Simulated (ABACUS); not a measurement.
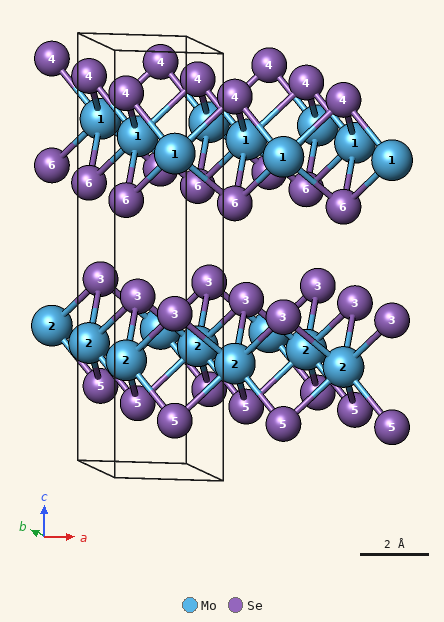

The structure as given in the input (ball-and-stick view of the cell of the calculation, repeated 3 × 3 × 1, seen slightly off an axis; atoms are numbered from 1 in the order of the input). An atom can appear more than once, as a periodic image. Near neighbours in the periodic cell (some may lie outside the picture): Mo has 6 Se at 2.49 Å; Se has 3 Mo at 2.49 Å.

# Electronic-structure run, with input and output: MoSe₂ (part 1 of 2)

System: MoSe₂ (P6₃/mmc, 6 atoms in the cell).
Method: Kohn-Sham DFT of a periodic cell, LDA, PseudoDojo NC SR 0.4.1 LDA stringent, no spin polarisation (ABACUS 3.10.1).

The structure derives from an entry of the Crystallography Open Database. It belongs to a series of runs on one base structure; here: bands on the converged density.

### Output
```
ABACUS v3.10.1

               Atomic-orbital Based Ab-initio Computation at UStc

 ------------------------------------------------------------------------------------

 READING GENERAL INFORMATION
                           global_out_dir = OUT.MoSe2/
                           global_in_card = INPUT
                               pseudo_dir = ./
                              orbital_dir =
                                    DSIZE = 4
                                    GSIZE = 1

 READING UNITCELL INFORMATION
                                    ntype = 2
                  lattice constant (Bohr) = 1.88973
              lattice constant (Angstrom) = 1

 READING ATOM TYPE 1
                               atom label = Mo
                      L=0, number of zeta = 1
                      L=1, number of zeta = 1
                      L=2, number of zeta = 1
             number of atom for this type = 2

 READING ATOM TYPE 2
                               atom label = Se
                      L=0, number of zeta = 1
                      L=1, number of zeta = 1
                      L=2, number of zeta = 1
             number of atom for this type = 4

                        TOTAL ATOM NUMBER = 6
DIRECT COORDINATES
    atom                   x                   y                   z     mag                  vx                  vy                  vz
taud_Mo1            0.6666666667        0.3333333333        0.7500000000  0.0000        0.0000000000        0.0000000000        0.0000000000
taud_Mo2            0.3333333333        0.6666666667        0.2500000000  0.0000        0.0000000000        0.0000000000        0.0000000000
taud_Se1            0.6666666667        0.3333333333        0.3750000000  0.0000        0.0000000000        0.0000000000        0.0000000000
taud_Se2            0.3333333333        0.6666666667        0.8750000000  0.0000        0.0000000000        0.0000000000        0.0000000000
taud_Se3            0.6666666667        0.3333333333        0.1250000000  0.0000        0.0000000000        0.0000000000        0.0000000000
taud_Se4            0.3333333333        0.6666666667        0.6250000000  0.0000        0.0000000000        0.0000000000        0.0000000000

                          Volume (Bohr^3) = 815.043
                             Volume (A^3) = 120.777

 Lattice vectors: (Cartesian coordinate: in unit of a_0)
               +3.288                  +0                  +0
               -1.644            +2.84749                  +0
                   +0                  +0               +12.9
 Reciprocal vectors: (Cartesian coordinate: in unit of 2 pi/a_0)
            +0.304136           +0.175593                  -0
                   -0           +0.351186                  -0
                   +0                  -0          +0.0775194
 The esolver type has been set to : ksdft_pw

                PAO radial cut off (Bohr) = 7

 Read in pseudopotential file is Mo.upf
                     pseudopotential type = NC
          exchange-correlation functional = SLAPWNOGXNOGC
                 nonlocal core correction = 1
                        valence electrons = 14
                                     lmax = 2
                           number of zeta = 4
                     number of projectors = 6
                           L of projector = 0
                           L of projector = 0
                           L of projector = 1
                           L of projector = 1
                           L of projector = 2
                           L of projector = 2
 XC functional updated to : pz
          exchange-correlation functional = PZ
                PAO radial cut off (Bohr) = 7

 Read in pseudopotential file is Se.upf
                     pseudopotential type = NC
          exchange-correlation functional = SLAPWNOGXNOGC
                 nonlocal core correction = 1
                        valence electrons = 24
                                     lmax = 2
                           number of zeta = 5
                     number of projectors = 6
                           L of projector = 0
                           L of projector = 0
                           L of projector = 1
                           L of projector = 1
                           L of projector = 2
                           L of projector = 2
 XC functional updated to : pz
          exchange-correlation functional = PZ
     initial pseudo atomic orbital number = 72

 SETUP THE ELECTRONS NUMBER
            electron number of element Mo = 14
      total electron number of element Mo = 28
            electron number of element Se = 24
      total electron number of element Se = 96
            AUTOSET number of electrons:  = 124
                           occupied bands = 62
                                   NBANDS = 81
                                   NLOCAL = 54

%%%%%%%%%%%%%%%%%%%%%%%%%%%%%%%%%%%%%%%%%%%%%%%%%%%%%%%%%%%%%%%%%%%%%%%%%%%%%%%%%%%%%%%%%%%%%%%%%%%%%%%%%%
 Warning: the number of valence electrons in pseudopotential > 6 for Mo: [Kr] 4d5 5s1
 Warning: the number of valence electrons in pseudopotential > 6 for Se: [Ar] 3d10 4s2 4p4
 Pseudopotentials with additional electrons can yield (more) accurate outcomes, but may be less efficient.
 If you're confident that your chosen pseudopotential is appropriate, you can safely ignore this warning.
%%%%%%%%%%%%%%%%%%%%%%%%%%%%%%%%%%%%%%%%%%%%%%%%%%%%%%%%%%%%%%%%%%%%%%%%%%%%%%%%%%%%%%%%%%%%%%%%%%%%%%%%%%

 SETUP THE PLANE WAVE BASIS
 energy cutoff for charge/potential (unit:Ry) = 420
            fft grid for charge/potential = [ 45, 45, 160 ]
                        fft grid division = [ 1, 1, 1 ]
        big fft grid for charge/potential = [ 45, 45, 160 ]
                                     nbxx = 324000
                                     nrxx = 324000

 SETUP PLANE WAVES FOR CHARGE/POTENTIAL
                    number of plane waves = 118377
                         number of sticks = 1123

 PARALLEL PW FOR CHARGE/POTENTIAL
     PROC   COLUMNS(POT)             PW
        1           1123         118377
 --------------- sum -------------------
        1           1123         118377
                            number of |g| = 5373
                                  max |g| = 37.9882
                                  min |g| = 0

----------- Double Check Mixing Parameters Begin ------------
mixing_type: broyden
mixing_beta: 0.7
mixing_gg0: 1
mixing_gg0_min: 0.1
mixing_ndim: 8
----------- Double Check Mixing Parameters End ------------

 SETUP K-POINTS
                                    nspin = 1
                                   nkstot = 57
K-POINTS DIRECT COORDINATES
 KPOINTS    DIRECT_X    DIRECT_Y    DIRECT_Z  WEIGHT
       1  0.00000000  0.00000000  0.00000000  1.0000
       2  0.08333333  0.00000000  0.00000000  1.0000
       3  0.16666667  0.00000000  0.00000000  1.0000
       4  0.25000000  0.00000000  0.00000000  1.0000
       5  0.33333333  0.00000000  0.00000000  1.0000
       6  0.41666667  0.00000000  0.00000000  1.0000
       7  0.50000000  0.00000000  0.00000000  1.0000
       8  0.47222222  0.05555555  0.00000000  1.0000
       9  0.44444444  0.11111111  0.00000000  1.0000
      10  0.41666666  0.16666666  0.00000000  1.0000
      11  0.38888889  0.22222222  0.00000000  1.0000
      12  0.36111111  0.27777778  0.00000000  1.0000
      13  0.33333333  0.33333333  0.00000000  1.0000
      14  0.27777778  0.27777778  0.00000000  1.0000
      15  0.22222222  0.22222222  0.00000000  1.0000
      16  0.16666666  0.16666666  0.00000000  1.0000
      17  0.11111111  0.11111111  0.00000000  1.0000
      18  0.05555555  0.05555555  0.00000000  1.0000
      19  0.00000000  0.00000000  0.00000000  1.0000
      20  0.00000000  0.00000000  0.08333333  1.0000
      21  0.00000000  0.00000000  0.16666667  1.0000
      22  0.00000000  0.00000000  0.25000000  1.0000
      23  0.00000000  0.00000000  0.33333333  1.0000
      24  0.00000000  0.00000000  0.41666667  1.0000
      25  0.00000000  0.00000000  0.50000000  1.0000
      26  0.08333333  0.00000000  0.50000000  1.0000
      27  0.16666667  0.00000000  0.50000000  1.0000
      28  0.25000000  0.00000000  0.50000000  1.0000
      29  0.33333333  0.00000000  0.50000000  1.0000
      30  0.41666667  0.00000000  0.50000000  1.0000
[... 27 further k points ...]

           k-point number in this process = 15
       minimum distributed K point number = 14

[... K-POINTS CARTESIAN COORDINATES: 15 rows ...]

[... K-POINTS DIRECT COORDINATES: 15 rows ...]

 SETUP PLANE WAVES FOR WAVE FUNCTIONS
     energy cutoff for wavefunc (unit:Ry) = 105
              fft grid for wave functions = [ 45, 45, 160 ]
                    number of plane waves = 18001
                         number of sticks = 313

 PARALLEL PW FOR WAVE FUNCTIONS
     PROC   COLUMNS(POT)             PW
        1            313          18001
 --------------- sum -------------------
        1            313          18001

 SETUP NONLOCAL PSEUDOPOTENTIALS IN PLANE WAVE BASIS
 Mo non-local projectors:
 projector 1 L=0
 projector 2 L=0
 projector 3 L=1
 projector 4 L=1
 projector 5 L=2
 projector 6 L=2
 Se non-local projectors:
 projector 1 L=0
 projector 2 L=0
 projector 3 L=1
 projector 4 L=1
 projector 5 L=2
 projector 6 L=2
      TOTAL NUMBER OF NONLOCAL PROJECTORS = 108

 Init Non-Local PseudoPotential table :
 Init Non-Local-Pseudopotential done.

                                     npwx = 14870

 Make real space PAO into reciprocal space.
       max mesh points in Pseudopotential = 701
     dq(describe PAO in reciprocal space) = 0.01
                                    max q = 1234

 number of pseudo atomic orbitals for Mo is 4
WARNING: norm of atomic wavefunction # 3 of atomic type Mo is 0.999108, renormalized
WARNING: norm of atomic wavefunction # 4 of atomic type Mo is 0.990139, renormalized

 number of pseudo atomic orbitals for Se is 5
WARNING: norm of atomic wavefunction # 4 of atomic type Se is 0.999995, renormalized
WARNING: norm of atomic wavefunction # 5 of atomic type Se is 0.999481, renormalized

 -------------------------------------------
 NONSELF-CONSISTENT
 -------------------------------------------
                                 init_chg = file
 try to read charge from file
 Read in the charge density: OUT.MoSe2//MoSe2-CHARGE-DENSITY.restart

 PW ALGORITHM --------------- ION=   1  ELEC=   1--------------------------------

 k(1/57) Iter steps (avg)=13 threshold=1e-07
 k(2/57) Iter steps (avg)=14 threshold=1e-07

 k(3/57) Iter steps (avg)=14 threshold=1e-07

 k(4/57) Iter steps (avg)=14 threshold=1e-07
 k(5/57) Iter steps (avg)=12 threshold=1e-07

 k(6/57) Iter steps (avg)=15 threshold=1e-07
 k(7/57) Iter steps (avg)=13 threshold=1e-07

 k(8/57) Iter steps (avg)=12 threshold=1e-07
 k(9/57) Iter steps (avg)=11 threshold=1e-07

 k(10/57) Iter steps (avg)=10 threshold=1e-07

 k(11/57) Iter steps (avg)=11 threshold=1e-07
 k(12/57) Iter steps (avg)=13 threshold=1e-07
 k(13/57) Iter steps (avg)=14 threshold=1e-07
 k(14/57) Iter steps (avg)=12 threshold=1e-07
 k(15/57) Iter steps (avg)=12 threshold=1e-07
[... levels at 15 k points of this process ...]

 Density error is 0.00000000000
                          Error Threshold = 1.00000000000e-07
----------------------------------------------------------
     Energy           Rydberg                 eV
----------------------------------------------------------
 E_KohnSham     -3013.4820698436     -41000.5269707073
 E_KS(sigma->0) -3013.4820678088     -41000.5269430223
 E_Harris       -3013.4820698436     -41000.5269707073
 E_band         -464.5569660367      -6320.6217836921
 E_one_elec     -2476.5988321688     -33695.8557776407
 E_Hartree      1163.5648396409      15831.1118115720
 E_xc           -299.9817896827      -4081.4616359229
 E_Ewald        -1400.4662835634     -19054.3213133458
 E_entropy(-TS) -0.0000040696        -0.0000553700
 E_descf        0.0000000000         0.0000000000
 E_exx          0.0000000000         0.0000000000
 E_Fermi        1.0141542374         13.7982762798
----------------------------------------------------------

 charge density convergence is achieved
 final etot is -41000.526971 eV
 EFERMI = 13.798276280 eV

 STATE ENERGY(eV) AND OCCUPATIONS    NSPIN == 1
 1/15 kpoint (Cartesian) = 0.0000 0.0000 0.0000 (14773 pws)
       1       -193.828      0.0350877
       2       -193.828      0.0350877
       3       -193.828      0.0350877
       4       -193.828      0.0350877
       5       -133.898      0.0350877
       6       -133.898      0.0350877
       7       -133.898      0.0350877
       8       -133.898      0.0350877
       9       -133.898      0.0350877
      10       -133.898      0.0350877
      11       -133.898      0.0350877
      12       -133.898      0.0350877
      13       -133.845      0.0350877
      14       -133.845      0.0350877
      15       -133.845      0.0350877
      16       -133.845      0.0350877
      17       -47.7580      0.0350877
      18       -47.7580      0.0350877
      19       -34.6364      0.0350877
      20       -34.6364      0.0350877
      21       -34.6363      0.0350877
      22       -34.6363      0.0350877
      23       -34.6358      0.0350877
      24       -34.6358      0.0350877
      25       -34.6358      0.0350877
      26       -34.6358      0.0350877
      27       -34.5924      0.0350877
      28       -34.5924      0.0350877
      29       -34.5922      0.0350877
      30       -34.5922      0.0350877
      31       -34.5910      0.0350877
      32       -34.5910      0.0350877
      33       -34.5908      0.0350877
      34       -34.5908      0.0350877
      35       -34.5750      0.0350877
      36       -34.5748      0.0350877
      37       -34.5718      0.0350877
      38       -34.5715      0.0350877
      39       -21.9941      0.0350877
      40       -21.9941      0.0350877
      41       -21.8058      0.0350877
      42       -21.8058      0.0350877
      43       -21.8057      0.0350877
      44       -21.8057      0.0350877
      45       -1.71807      0.0350877
      46       -1.48351      0.0350877
      47      -0.612025      0.0350877
      48      -0.237857      0.0350877
      49        6.71659      0.0350877
      50        7.75225      0.0350877
      51        10.0417      0.0350877
      52        10.4582      0.0350877
      53        10.4582      0.0350877
      54        10.4708      0.0350877
      55        10.4708      0.0350877
      56        11.5279      0.0350877
      57        11.5279      0.0350877
      58        11.5669      0.0350877
      59        11.5669      0.0350877
      60        12.2913      0.0350877
      61        12.5372      0.0350877
      62        13.4020      0.0350750
      63        15.7989    1.47084e-19
      64        15.7989    1.47084e-19
      65        15.8494    5.36253e-20
      66        15.8494    5.36253e-20
      67        16.0815    5.16663e-22
      68        16.0815    5.16663e-22
      69        16.2573    1.53589e-23
      70        16.2573    1.53589e-23
      71        18.4365    1.81244e-42
      72        18.8925    1.98387e-46
      73        21.1912    2.14213e-66
      74        21.3848    4.46022e-68
      75        21.5803    8.94800e-70
      76        23.0798    8.44403e-83
      77        23.6078    2.19160e-87
      78        23.6078    2.19160e-87
      79        24.0756        0.00000
      80        24.0756        0.00000
      81        24.8714        0.00000

 2/15 kpoint (Cartesian) = 0.025345 0.014633 0.0000 (14765 pws)
       1       -193.828      0.0350877
       2       -193.828      0.0350877
       3       -193.828      0.0350877
       4       -193.828      0.0350877
       5       -133.898      0.0350877
       6       -133.898      0.0350877
       7       -133.898      0.0350877
       8       -133.898      0.0350877
       9       -133.898      0.0350877
      10       -133.898      0.0350877
      11       -133.898      0.0350877
      12       -133.898      0.0350877
      13       -133.845      0.0350877
      14       -133.845      0.0350877
      15       -133.845      0.0350877
      16       -133.845      0.0350877
      17       -47.7563      0.0350877
      18       -47.7563      0.0350877
      19       -34.6363      0.0350877
      20       -34.6362      0.0350877
      21       -34.6361      0.0350877
      22       -34.6360      0.0350877
      23       -34.6359      0.0350877
      24       -34.6358      0.0350877
      25       -34.6355      0.0350877
      26       -34.6355      0.0350877
      27       -34.5924      0.0350877
      28       -34.5924      0.0350877
      29       -34.5922      0.0350877
      30       -34.5922      0.0350877
      31       -34.5912      0.0350877
      32       -34.5910      0.0350877
      33       -34.5910      0.0350877
      34       -34.5908      0.0350877
      35       -34.5749      0.0350877
      36       -34.5747      0.0350877
      37       -34.5716      0.0350877
      38       -34.5714      0.0350877
      39       -21.9898      0.0350877
      40       -21.9897      0.0350877
      41       -21.8251      0.0350877
      42       -21.8251      0.0350877
      43       -21.8101      0.0350877
      44       -21.8101      0.0350877
      45       -1.61956      0.0350877
      46       -1.38669      0.0350877
      47      -0.558577      0.0350877
      48      -0.194401      0.0350877
      49        6.83442      0.0350877
```

Hardware: the ABACUS run behind this (6 atoms in its input, one SCF iteration) on 4 MPI ranks of Intel Xeon Platinum 8259CL (Skylake/Cascade Lake). Command: `OMP_NUM_THREADS=1 mpirun -np 4 abacus > log`.
